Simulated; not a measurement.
Geometry relaxation, with input and output: HfO2 (part 2 of 2)

Continued. System: HfO2 (12 atoms in the cell). Method: DFT PBE, scalar-relativistic, plane waves, PAW, no spin polarisation; cutoff 420 eV, 4×6×6 k-mesh, Gaussian smearing of 0.02 eV. The structure comes from a database or a generator, so it may or may not be a known phase.

Geometry of the input (Å; fractional positions):
```
5.2859  0.0000  0.0000
0.0000  5.0676  0.0000
0.0000  0.0000  5.0943
Hf 0.5330  0.2670  0.2414
Hf 0.9670  0.2670  0.7414
Hf 0.0330  0.7330  0.2414
Hf 0.4670  0.7330  0.7414
O  0.8669  0.0700  0.3803
O  0.6331  0.0700  0.8803
O  0.2327  0.4608  0.4914
O  0.2673  0.4608  0.9914
O  0.7673  0.5392  0.9914
O  0.7327  0.5392  0.4914
O  0.3669  0.9300  0.3803
O  0.1331  0.9300  0.8803
```

### Output, continued
```
--- Per-component energies (eV) ---
  E_band       = 48.796639
  E_kinetic    = 3083.597369
  E_local      = -23826.624446  (includes V_loc(G=0)·N_el)
  E_nonlocal   = -4588.623362
  E_hartree    = 10890.682605
  E_xc         = -1790.017994
  E_vxc        = -1817.712959  (∫ρ·V_xc dr)
  E_paw        = -28972.321272  (= ΣΔE_a)
  E_vpaw       = 5416.775004  (= ΣTr[D̂ρ^β])
  E_aug_tail   = 0.019796  (compensation charges beyond the density's cutoff)
  E_ewald      = -22243.111482
  E_smearing   = -0.000000  (= −TS)
  E_closure    = -0.000000  (closes the sum)
  Σ components = -67446.398786   (vs F -67446.398786, Δ=0.00e0)
--- Forces (eV/Å), atoms counted from 1 ---
  atom   1  Hf     0.00390117    -0.00783278     0.00146759
  atom   2  Hf    -0.00390117    -0.00783278     0.00146759
  atom   3  Hf     0.00390117     0.00783278     0.00146759
  atom   4  Hf    -0.00390117     0.00783278     0.00146759
  atom   5  O     -0.00015467     0.00057079    -0.00150526
  atom   6  O      0.00015467     0.00057079    -0.00150526
  atom   7  O     -0.00088827     0.00161299     0.00003759
  atom   8  O      0.00088827     0.00161299     0.00003759
  atom   9  O      0.00088827    -0.00161299     0.00003759
  atom  10  O     -0.00088827    -0.00161299     0.00003759
  atom  11  O     -0.00015467    -0.00057079    -0.00150526
  atom  12  O      0.00015467    -0.00057079    -0.00150526
  max |Σ_I F_I| component: 2.95e-7 eV/Å
--- Stress (GPa, compression-positive) ---
        0.012358       0.000000       0.000000
        0.000000       0.000932       0.000000
        0.000000       0.000000       0.028829
  P = ⅓ Tr σ = 0.0140 GPa (0.140 kbar)
--- Band table (eV; the first three rows and the last of 48) ---
  k-point 0: bands = ["-46.0413", "-46.0246", "-46.0244", "-46.0227", "-15.0559", "-15.0307", "-15.0277", "-14.8018", "-14.7663", "-14.7423", "-14.7298", "-14.7280", "-14.7207", "-14.6227", "-14.6179", "-14.6172", "-3.5971", "-2.2522", "-2.0737", "-2.0404", "-1.6255", "-1.5545", "-1.4629", "-1.4294", "4.0723", "4.0751", "4.0791", "4.0803", "4.0821", "4.0854", "4.0862", "4.0873", "4.0886", "4.0924", "4.0949", "4.0958", "4.0972", "4.1010", "4.1031", "4.1040", "4.1078", "4.1081", "4.1095", "4.1135", "4.1193", "4.1231", "4.1234", "4.1269", "4.1450", "4.1564", "4.1577", "4.2319", "9.0541", "9.1311", "9.2813", "9.9183", "10.0855", "10.1351", "11.3694", "11.4173", "11.4714", "11.4877", "11.9617", "12.2648", "12.3416", "12.6216", "12.6772", "12.8667", "13.0799", "13.2556", "13.3511", "13.5086", "13.7832", "14.2909", "14.4041", "14.4774", "19.3072", "19.5560", "19.7119", "20.0525", "20.1394", "20.2974", "20.3137", "20.3352", "20.6545", "21.0991", "21.5521", "21.5975", "21.8610", "21.9024", "22.6269", "22.7406"]
  k-point 1: bands = ["-46.0401", "-46.0246", "-46.0244", "-46.0240", "-15.0319", "-15.0171", "-15.0122", "-14.8256", "-14.7606", "-14.7484", "-14.7483", "-14.7278", "-14.7020", "-14.6412", "-14.6298", "-14.6248", "-3.4860", "-2.2376", "-2.1095", "-2.0556", "-1.6890", "-1.5451", "-1.4637", "-1.4587", "4.0706", "4.0759", "4.0766", "4.0808", "4.0833", "4.0841", "4.0867", "4.0881", "4.0896", "4.0921", "4.0942", "4.0961", "4.0966", "4.0997", "4.1032", "4.1046", "4.1067", "4.1096", "4.1130", "4.1158", "4.1209", "4.1221", "4.1228", "4.1251", "4.1433", "4.1563", "4.1579", "4.2241", "9.1862", "9.2032", "9.3623", "9.9635", "10.1820", "10.3753", "11.1464", "11.2036", "11.3975", "11.5577", "11.7722", "12.2266", "12.3298", "12.5231", "12.6438", "13.0223", "13.1136", "13.3288", "13.4081", "13.4986", "13.5020", "14.2383", "14.3587", "14.4088", "19.2216", "19.5498", "19.6439", "20.0365", "20.1165", "20.3243", "20.3610", "20.5046", "20.7479", "21.2625", "21.6557", "21.6883", "21.8364", "21.9592", "22.6523", "22.7399"]
  k-point 2: bands = ["-46.0367", "-46.0274", "-46.0245", "-46.0244", "-14.9863", "-14.9671", "-14.9626", "-14.8802", "-14.7973", "-14.7575", "-14.7468", "-14.7400", "-14.6853", "-14.6729", "-14.6483", "-14.6420", "-3.1795", "-2.3382", "-2.1987", "-2.0951", "-1.7216", "-1.5383", "-1.5207", "-1.4714", "4.0689", "4.0719", "4.0791", "4.0798", "4.0809", "4.0836", "4.0855", "4.0862", "4.0938", "4.0944", "4.0962", "4.0968", "4.0969", "4.1004", "4.1029", "4.1039", "4.1101", "4.1108", "4.1130", "4.1149", "4.1196", "4.1210", "4.1258", "4.1262", "4.1434", "4.1525", "4.1632", "4.2033", "9.2312", "9.5205", "9.9920", "9.9936", "10.3472", "10.7452", "10.7701", "10.8647", "11.0724", "11.5477", "11.7629", "11.9762", "12.3791", "12.3995", "12.6819", "12.7025", "12.7612", "13.0884", "13.4924", "13.5174", "13.8802", "14.1982", "14.2675", "14.2870", "19.0465", "19.3085", "19.5766", "19.8368", "20.3270", "20.3598", "20.4189", "20.5262", "21.5575", "21.6594", "21.7308", "21.7554", "21.8663", "22.0976", "22.5409", "23.0304"]
  k-point 47: bands = ["-46.0282", "-46.0282", "-46.0282", "-46.0282", "-15.0320", "-15.0320", "-15.0320", "-15.0320", "-14.6832", "-14.6832", "-14.6832", "-14.6832", "-14.6556", "-14.6556", "-14.6556", "-14.6556", "-2.5269", "-2.5269", "-2.5269", "-2.5269", "-1.5033", "-1.5033", "-1.5033", "-1.5033", "4.0741", "4.0741", "4.0741", "4.0741", "4.0873", "4.0873", "4.0873", "4.0873", "4.0959", "4.0959", "4.0959", "4.0959", "4.0992", "4.0992", "4.0992", "4.0992", "4.1122", "4.1122", "4.1122", "4.1122", "4.1253", "4.1253", "4.1253", "4.1253", "4.1527", "4.1527", "4.1527", "4.1527", "10.2684", "10.2684", "10.2684", "10.2684", "10.6736", "10.6736", "10.6736", "10.6736", "11.6599", "11.6599", "11.6599", "11.6599", "12.3662", "12.3662", "12.3662", "12.3662", "13.0092", "13.0092", "13.0092", "13.0092", "13.6587", "13.6587", "13.6587", "13.6587", "19.0819", "19.0819", "19.0819", "19.0819", "20.2730", "20.2730", "20.2730", "20.2730", "21.2688", "21.2688", "21.2688", "21.2688", "22.9665", "22.9665", "22.9665", "22.9665"]
--- Relaxed structure (5 steps of the walk, 5 accepted, 1 SCFs on fresh bases) ---
  F+E_penalty+E_count = -67446.39878558 eV   max|allowed force component| = 7.833e-3 eV/Å   (the final SCF, on the basis selected at the relaxed cell)
  cell:  # Å, volume = 136.8829 Å³
    - [5.293581630824413, 0.0, 0.0]
    - [0.0, 5.069259045206261, 0.0]
    - [0.0, 0.0, 5.100996379938328]
  atoms:
    - { symbol: Hf, position: [0.5325458812519603, 0.2663374701591815, 0.23997499770457914] }
    - { symbol: Hf, position: [0.9674541187480394, 0.2663374701591815, 0.7399749977045791] }
    - { symbol: Hf, position: [0.03254588125196033, 0.7336625298408186, 0.23997499770457914] }
    - { symbol: Hf, position: [0.4674541187480395, 0.7336625298408186, 0.7399749977045791] }
    - { symbol: O, position: [0.8653858002995168, 0.06758911695437209, 0.38323244178442856] }
    - { symbol: O, position: [0.634614199700483, 0.06758911695437209, 0.8832324417844285] }
    - { symbol: O, position: [0.22926391402703342, 0.4627583955094236, 0.48979257051099223] }
    - { symbol: O, position: [0.2707360859729665, 0.4627583955094236, 0.9897925705109922] }
    - { symbol: O, position: [0.7707360859729666, 0.5372416044905765, 0.9897925705109922] }
    - { symbol: O, position: [0.7292639140270336, 0.5372416044905765, 0.48979257051099223] }
    - { symbol: O, position: [0.3653858002995169, 0.9324108830456279, 0.38323244178442856] }
    - { symbol: O, position: [0.13461419970048313, 0.9324108830456279, 0.8832324417844285] }
```

### Trajectory as extended XYZ (Å, eV, eV/Å), 6 frames, from step=1 to step=6
```
12
Lattice="5.2859 0.0000 0.0000 0.0000 5.0676 0.0000 0.0000 0.0000 5.0943" Properties=species:S:1:pos:R:3:forces:R:3 step=1 energy=-67446.39542 pressure_GPa=0.24
Hf    2.8173    1.3529    1.2295    0.0066  -0.0161  -0.0079
Hf    5.1116    1.3529    3.7767   -0.0066  -0.0161  -0.0079
Hf    0.1743    3.7146    1.2295    0.0066   0.0161  -0.0079
Hf    2.4687    3.7146    3.7767   -0.0066   0.0161  -0.0079
O     4.5826    0.3545    1.9372    0.0057   0.0065   0.0232
O     3.3463    0.3545    4.4844   -0.0057   0.0065   0.0232
O     1.2299    2.3349    2.5032   -0.0342   0.0256  -0.0153
O     1.4130    2.3349    5.0504    0.0342   0.0256  -0.0153
O     4.0560    2.7327    5.0504    0.0342  -0.0256  -0.0153
O     3.8729    2.7327    2.5032   -0.0342  -0.0256  -0.0153
O     1.9397    4.7130    1.9372    0.0057  -0.0065   0.0232
O     0.7033    4.7130    4.4844   -0.0057  -0.0065   0.0232
12
Lattice="5.2861 0.0000 0.0000 0.0000 5.0646 0.0000 0.0000 0.0000 5.1057" Properties=species:S:1:pos:R:3:forces:R:3 step=2 energy=-67446.39497 pressure_GPa=-0.08
Hf    2.8163    1.3512    1.2312    0.0096   0.0077  -0.0110
Hf    5.1128    1.3512    3.7841   -0.0096   0.0077  -0.0110
Hf    0.1733    3.7135    1.2312    0.0096  -0.0077  -0.0110
Hf    2.4698    3.7135    3.7841   -0.0096  -0.0077  -0.0110
O     4.5817    0.3544    1.9446    0.0082  -0.0287   0.0139
O     3.3474    0.3544    4.4974   -0.0082  -0.0287   0.0139
O     1.2272    2.3361    2.5069   -0.0333   0.0012  -0.0028
O     1.4159    2.3361    5.0597    0.0333   0.0012  -0.0028
O     4.0589    2.7285    5.0597    0.0333  -0.0012  -0.0028
O     3.8702    2.7285    2.5069   -0.0333  -0.0012  -0.0028
O     1.9387    4.7102    1.9446    0.0082   0.0287   0.0139
O     0.7044    4.7102    4.4974   -0.0082   0.0287   0.0139
12
Lattice="5.2880 0.0000 0.0000 0.0000 5.0667 0.0000 0.0000 0.0000 5.1029" Properties=species:S:1:pos:R:3:forces:R:3 step=3 energy=-67446.39558 pressure_GPa=-0.08
Hf    2.8177    1.3515    1.2302    0.0036   0.0008  -0.0148
Hf    5.1144    1.3515    3.7816   -0.0036   0.0008  -0.0148
Hf    0.1737    3.7151    1.2302    0.0036  -0.0008  -0.0148
Hf    2.4704    3.7151    3.7816   -0.0036  -0.0008  -0.0148
O     4.5829    0.3527    1.9448    0.0040  -0.0188   0.0139
O     3.3492    0.3527    4.4962   -0.0040  -0.0188   0.0139
O     1.2253    2.3380    2.5045   -0.0270   0.0032   0.0010
O     1.4188    2.3380    5.0560    0.0270   0.0032   0.0010
O     4.0628    2.7286    5.0560    0.0270  -0.0032   0.0010
O     3.8693    2.7286    2.5045   -0.0270  -0.0032   0.0010
O     1.9389    4.7139    1.9448    0.0040   0.0188   0.0139
O     0.7051    4.7139    4.4962   -0.0040   0.0188   0.0139
12
Lattice="5.2922 0.0000 0.0000 0.0000 5.0682 0.0000 0.0000 0.0000 5.0985" Properties=species:S:1:pos:R:3:forces:R:3 step=4 energy=-67446.39676 pressure_GPa=0.14
Hf    2.8197    1.3504    1.2262   -0.0092  -0.0032  -0.0172
Hf    5.1186    1.3504    3.7755    0.0092  -0.0032  -0.0172
Hf    0.1736    3.7178    1.2262   -0.0092   0.0032  -0.0172
Hf    2.4725    3.7178    3.7755    0.0092   0.0032  -0.0172
O     4.5829    0.3457    1.9500   -0.0048   0.0003   0.0077
O     3.3554    0.3457    4.4992    0.0048   0.0003   0.0077
O     1.2153    2.3436    2.4985    0.0018  -0.0017   0.0095
O     1.4308    2.3436    5.0477   -0.0018  -0.0017   0.0095
O     4.0769    2.7246    5.0477   -0.0018   0.0017   0.0095
O     3.8614    2.7246    2.4985    0.0018   0.0017   0.0095
O     1.9368    4.7224    1.9500   -0.0048  -0.0003   0.0077
O     0.7093    4.7224    4.4992    0.0048  -0.0003   0.0077
12
Lattice="5.2936 0.0000 0.0000 0.0000 5.0693 0.0000 0.0000 0.0000 5.1010" Properties=species:S:1:pos:R:3:forces:R:3 step=5 energy=-67446.39631 pressure_GPa=-0.01
Hf    2.8191    1.3501    1.2241    0.0039  -0.0081   0.0015
Hf    5.1213    1.3501    3.7746   -0.0039  -0.0081   0.0015
Hf    0.1723    3.7191    1.2241    0.0039   0.0081   0.0015
Hf    2.4745    3.7191    3.7746   -0.0039   0.0081   0.0015
O     4.5810    0.3426    1.9549   -0.0001   0.0005  -0.0015
O     3.3594    0.3426    4.5054    0.0001   0.0005  -0.0015
O     1.2136    2.3458    2.4984   -0.0010   0.0016   0.0001
O     1.4332    2.3458    5.0489    0.0010   0.0016   0.0001
O     4.0800    2.7234    5.0489    0.0010  -0.0016   0.0001
O     3.8604    2.7234    2.4984   -0.0010  -0.0016   0.0001
O     1.9342    4.7266    1.9549   -0.0001  -0.0005  -0.0015
O     0.7126    4.7266    4.5054    0.0001  -0.0005  -0.0015
12
Lattice="5.2936 0.0000 0.0000 0.0000 5.0693 0.0000 0.0000 0.0000 5.1010" Properties=species:S:1:pos:R:3:forces:R:3 step=6 energy=-67446.39879 pressure_GPa=0.01
Hf    2.8191    1.3501    1.2241    0.0039  -0.0078   0.0015
Hf    5.1213    1.3501    3.7746   -0.0039  -0.0078   0.0015
Hf    0.1723    3.7191    1.2241    0.0039   0.0078   0.0015
Hf    2.4745    3.7191    3.7746   -0.0039   0.0078   0.0015
O     4.5810    0.3426    1.9549   -0.0002   0.0006  -0.0015
O     3.3594    0.3426    4.5054    0.0002   0.0006  -0.0015
O     1.2136    2.3458    2.4984   -0.0009   0.0016   0.0000
O     1.4332    2.3458    5.0489    0.0009   0.0016   0.0000
O     4.0800    2.7234    5.0489    0.0009  -0.0016   0.0000
O     3.8604    2.7234    2.4984   -0.0009  -0.0016   0.0000
O     1.9342    4.7266    1.9549   -0.0002  -0.0006  -0.0015
O     0.7126    4.7266    4.5054    0.0002  -0.0006  -0.0015
```

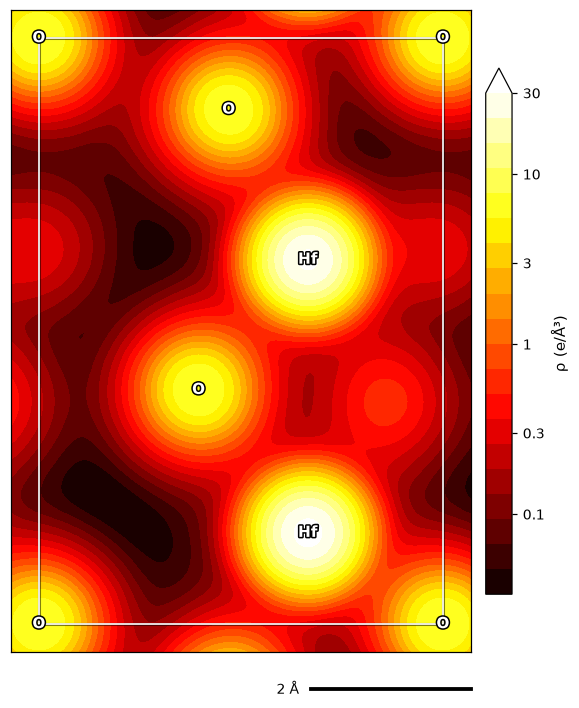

Valence pseudo-density on the (101) plane of the conventional cell. Atoms in the plane: Hf and O. Hf–O (2.05 Å): ρ is about 0.86 e/Å³ halfway. Hf–O (2.14 Å): the density is about 0.66 e/Å³ at the midpoint. Hf–O (2.26 Å): ρ at the midpoint is about 0.49 e/Å³. Away from the nuclei the density in this plane falls to 0.03 e/Å³ at its lowest. The plotted fields are those of the smooth pseudo-waves, so they aren't physical inside the PAW spheres.

### Results in brief

```tsv
quantity	value
outcome	converged
space group (tolerance 0.01 Å)	Pca2₁ (29)
electrons treated	152
free energy	−67446.3988 eV
Fermi energy	16.660 eV
gap on the k-point mesh	4.37 eV
pressure	0.01 GPa
final volume	136.88 Å³
largest force (length of the vector) at the end	0.009 eV/Å
final cell	a = 5.294 Å, b = 5.069 Å, c = 5.101 Å, α = 90.00°, β = 90.00°, γ = 90.00°
hardware	1 thread of Intel Xeon @ 2.50GHz (Skylake/Cascade Lake), 189 GiB of memory available, shared host
wall time	15 min
peak memory	0.7 GiB
```

Spin–orbit coupling is left out, which matters for Hf.
